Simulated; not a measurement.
# HfO₂: a failed or faulty run and its cure

System: HfO₂ (3 atoms in the cell, total charge +0.5).
Method of run A: DFT, PBE, plane waves, PAW, no spin polarisation.

The structure derives from an entry of the Crystallography Open Database. Some settings of this run were made unusual or wrong on purpose. Text and figures count atoms from 1; the logs count them from 0 in places.

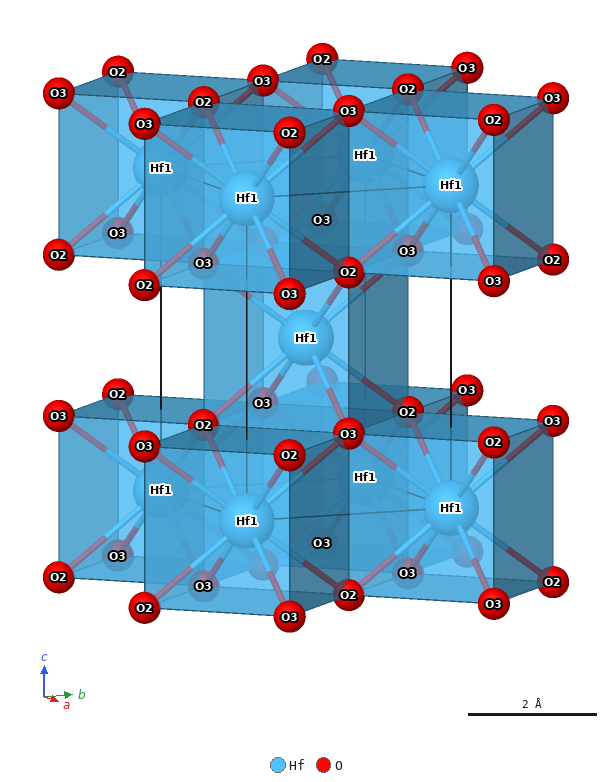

**Figure 1.** The input geometry (polyhedral view of the cell 2 times as large as that of the calculation, set on its symmetry axes, seen slightly off an axis; polyhedra are completed across the faces of the cell; atoms are numbered from 1 in the order of the input). An atom can appear more than once, as a periodic image.

### The input, run A
```yaml
crystal:
  lattice:
    - [0.0, 2.4552, 2.5575]
    - [2.4552, 0.0, 2.5575]
    - [2.4552, 2.4552, 0.0]
  atoms:
    - { symbol: Hf, position: [0.0, 0.0, 0.0] }
    - { symbol: O, position: [0.75, 0.75, 0.75] }
    - { symbol: O, position: [0.25, 0.25, 0.25] }
hamiltonian:
  xc: pbe
  pseudopotentials: { kind: paw }
kpoints:
  mp_grid: { grid: [8, 8, 8] }
scf:
  occupations: { method: fermi_dirac, width: 0.05 }
  max_iter: 50
output:
  forces: true
  stress: true
  eigenvalues: true
total_charge: 0.5
```

Command:
```bash
dft run input.yaml --threads 2 --pin off --max-ram 5632MiB --backend cpu --events-out ev --progress --plain --runs-dir out
```

Hardware: 2 threads of Arm Neoverse V1, 24 GiB of memory available, shared host.

### Output, shortened to warnings, some set-up lines, iterations and results (run A)
```
Basis set: ecut = 420 eV, 601 PW (Γ), exchange–correlation on 48×48×48 points (8 copies of the dense FFT grid, shifted against one another)
Symmetry: 16 space group operations
k-points: 59 of 512
Initial density: superposition of atomic densities (neutral atoms scaled as one to the charged cell's electrons: chi_scale 0, normalization atom), corrected by the library's trained network
[...]
SCF iter   1: F=—  HF=-16870.318548 eV  |F-HF|=—  |Δ(HF+E_count)|=         —  Δρ=7.51e-2  dr2=1.84e0  ethr=1.77e-3  ⟨swp⟩=4.9  Hψ=5053  notcnv=0
SCF iter   2: F=—  HF=-16869.916445 eV  |F-HF|=—  |Δ(HF+E_count)|=   4.02e-1  Δρ=5.42e-2  dr2=7.50e-1  ethr=1.77e-3  ⟨swp⟩=3.0  Hψ=3422  notcnv=0
SCF iter   3: F=—  HF=-16869.593949 eV  |F-HF|=—  |Δ(HF+E_count)|=   3.22e-1  Δρ=6.25e-3  dr2=8.57e-3  ethr=1.77e-3  ⟨swp⟩=3.3  Hψ=2903  notcnv=0
SCF iter   4: F=—  HF=-16869.557840 eV  |F-HF|=—  |Δ(HF+E_count)|=   3.61e-2  Δρ=2.13e-3  dr2=4.96e-4  ethr=2.29e-5  ⟨swp⟩=2.0  Hψ=3189  notcnv=0
SCF iter   5: F=—  HF=-16869.559223 eV  |F-HF|=—  |Δ(HF+E_count)|=   1.38e-3  Δρ=4.38e-4  dr2=2.50e-5  ethr=1.32e-6  ⟨swp⟩=2.2  Hψ=3043  notcnv=0
SCF iter   6: F=—  HF=-16869.559199 eV  |F-HF|=—  |Δ(HF+E_count)|=   2.42e-5  Δρ=4.88e-5  dr2=3.11e-7  ethr=6.66e-8  ⟨swp⟩=2.0  Hψ=2094  notcnv=0
SCF iter   7: F=-16869.559199 eV  HF=-16869.559199 eV  |F-HF|=1.54e-8  |Δ(HF+E_count)|=   2.93e-7  Δρ=7.75e-6  dr2=8.68e-9  ethr=2.67e-10  ⟨swp⟩=6.4  Hψ=7165  notcnv=0
SCF 1 converged in 7 iterations: F = -16869.559199 eV  dr2 = 8.68e-9
SCF converged after 7 iterations
Free energy (F): -16869.559199 eV
Harris-Foulkes:  -16869.559199 eV  (|F-HF|=1.54e-8)
Internal energy: -16869.544918 eV  (E = F + TS)
E sigma→0 (E₀):  -16869.552058 eV
Entropy (-TS):   -0.014281 eV (-4.760 meV/atom)
Fermi energy:    16.255078 eV
--- Per-component energies (eV) ---
  E_band       = 89.843144
  E_kinetic    = 764.827678
  E_local      = -5571.534574  (includes V_loc(G=0)·N_el)
  E_nonlocal   = -1147.549654
  E_hartree    = 2568.441386
  E_xc         = -443.207339
  E_vxc        = -448.919585  (∫ρ·V_xc dr)
  E_paw        = -7241.873263  (= ΣΔE_a)
  E_vpaw       = 1356.139117  (= ΣTr[D̂ρ^β])
  E_aug_tail   = 0.004872  (compensation charges beyond the density's cutoff)
  E_ewald      = -5798.654024
  E_smearing   = -0.014281  (= −TS)
  E_closure    = 0.000000  (closes the sum)
  E_deformation_potential = 13.098879  (in the stress; not in F)
  Σ components = -16869.559199   (vs F -16869.559199, Δ=0.00e0)
--- Forces (eV/Å), atoms counted from 1 ---
  atom   1  Hf    -0.00000000     0.00000000    -0.00000000
  atom   2  O     -0.00000000     0.00000000     0.00000000
  atom   3  O      0.00000000     0.00000000    -0.00000000
  max |Σ_I F_I| component: 2.37e-29 eV/Å
--- Stress (GPa, compression-positive) ---
       35.651303       0.000000      -0.000000
        0.000000      35.651303      -0.000000
       -0.000000      -0.000000      29.279338
  P = ⅓ Tr σ = 33.5273 GPa (335.273 kbar)
```

What went wrong, and how is the input to be mended?

This input holds a deliberate fault: a charge that the system can't hold (`total_charge`). So large a charge makes the cell unphysical, and its energy depends on the uniform background. The run converged all the same; its numbers are those of the faulty input and shouldn't be used. The cell is charged and computed with a neutralising background, so its energy and pressure depend on the cell and aren't those of a real crystal.

A run of the same system that converges differs from this input as follows (lines with − go, lines with + come):
```diff
-  max_iter: 50
-total_charge: 0.5
```

### Output, shortened to warnings, some set-up lines, iterations and results (run B)
```
Basis set: ecut = 420 eV, 601 PW (Γ), exchange–correlation on 48×48×48 points (8 copies of the dense FFT grid, shifted against one another)
Symmetry: 16 space group operations
k-points: 59 of 512
Initial density: superposition of atomic densities (neutral atoms: chi_scale 0, normalization atom), corrected by the library's trained network
[...]
SCF iter   1: F=—  HF=-16861.219901 eV  |F-HF|=—  |Δ(HF+E_count)|=         —  Δρ=2.77e-3  dr2=1.63e-3  ethr=1.77e-3  ⟨swp⟩=4.9  Hψ=5047  notcnv=0
SCF iter   2: F=—  HF=-16861.220720 eV  |F-HF|=—  |Δ(HF+E_count)|=   8.19e-4  Δρ=1.95e-3  dr2=7.03e-4  ethr=4.30e-6  ⟨swp⟩=2.1  Hψ=2736  notcnv=0
SCF iter   3: F=—  HF=-16861.220723 eV  |F-HF|=—  |Δ(HF+E_count)|=   2.65e-6  Δρ=8.27e-4  dr2=9.18e-5  ethr=1.85e-6  ⟨swp⟩=2.0  Hψ=2174  notcnv=0
SCF iter   4: F=—  HF=-16861.220862 eV  |F-HF|=—  |Δ(HF+E_count)|=   1.39e-4  Δρ=1.13e-4  dr2=1.89e-6  ethr=2.42e-7  ⟨swp⟩=2.0  Hψ=2237  notcnv=0
SCF iter   5: F=—  HF=-16861.220864 eV  |F-HF|=—  |Δ(HF+E_count)|=   2.57e-6  Δρ=4.45e-5  dr2=3.60e-7  ethr=4.98e-9  ⟨swp⟩=2.0  Hψ=2474  notcnv=0
SCF iter   6: F=-16861.220864 eV  HF=-16861.220864 eV  |F-HF|=2.85e-8  |Δ(HF+E_count)|=   2.42e-8  Δρ=1.91e-5  dr2=4.58e-8  ethr=2.63e-10  ⟨swp⟩=5.3  Hψ=5687  notcnv=0
SCF 1 converged in 6 iterations: F = -16861.220864 eV  dr2 = 4.58e-8
SCF converged after 6 iterations
Free energy (F): -16861.220864 eV
Harris-Foulkes:  -16861.220864 eV  (|F-HF|=2.85e-8)
Internal energy: -16861.220864 eV  (E = F + TS)
E sigma→0 (E₀):  -16861.220864 eV
Fermi energy:    19.161622 eV
--- Per-component energies (eV) ---
  E_band       = 100.647591
  E_kinetic    = 777.759589
  E_local      = -5574.381160  (includes V_loc(G=0)·N_el)
  E_nonlocal   = -1146.409889
  E_hartree    = 2573.939996
  E_xc         = -449.434508
  E_vxc        = -457.093329  (∫ρ·V_xc dr)
  E_paw        = -7244.045855  (= ΣΔE_a)
  E_vpaw       = 1352.877432  (= ΣTr[D̂ρ^β])
  E_aug_tail   = 0.004986  (compensation charges beyond the density's cutoff)
  E_ewald      = -5798.654024
  E_smearing   = -0.000000  (= −TS)
  E_closure    = 0.000000  (closes the sum)
  Σ components = -16861.220864   (vs F -16861.220864, Δ=0.00e0)
--- Forces (eV/Å), atoms counted from 1 ---
  atom   1  Hf    -0.00000000     0.00000000     0.00000000
  atom   2  O      0.00000000    -0.00000000     0.00000000
  atom   3  O     -0.00000000     0.00000000    -0.00000000
  max |Σ_I F_I| component: 7.89e-30 eV/Å
--- Stress (GPa, compression-positive) ---
       27.191393       0.000000      -0.000000
        0.000000      27.191393      -0.000000
       -0.000000      -0.000000       6.997685
  P = ⅓ Tr σ = 20.4602 GPa (204.602 kbar)
```

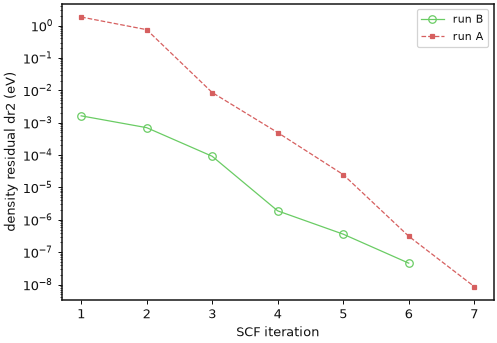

**Figure 2.** Convergence of the two runs: density residual dr2 against the SCF iteration. Run B takes 6 iterations in all, and run A takes 7.

### The two runs side by side

| quantity | run A | run B |
| --- | --- | --- |
| outcome | converged | converged |
| free energy per atom (eV) | −5623.1864 | −5620.4070 |
| energy per atom, smearing taken to zero (eV) | −5623.1840 | −5620.4070 |
| gap on the mesh (eV) | 0.00 | 3.50 |
| pressure (GPa) | 33.53 | 20.46 |
| largest force (eV/Å) | 0.000 | 0.000 |
| SCF iterations | 7 | 6 |
| irreducible k-points | 59 | 59 |
| plane waves at Γ | 601 | 601 |
| wall time (shared host) | 1.5 s | 1.2 s |

The total energies belong to different systems, so their difference says nothing on which is more stable or more accurate. A gap of 3.50 eV opens on the mesh, where run A has none. The pressure goes from 33.53 to 20.46 GPa. A charged cell is computed with a uniform neutralising background, so its energy and pressure depend on the cell and aren't those of a real crystal. The SCF takes 6 iterations against 7.

Notes on run B: Spin–orbit coupling is left out, which matters for Hf.
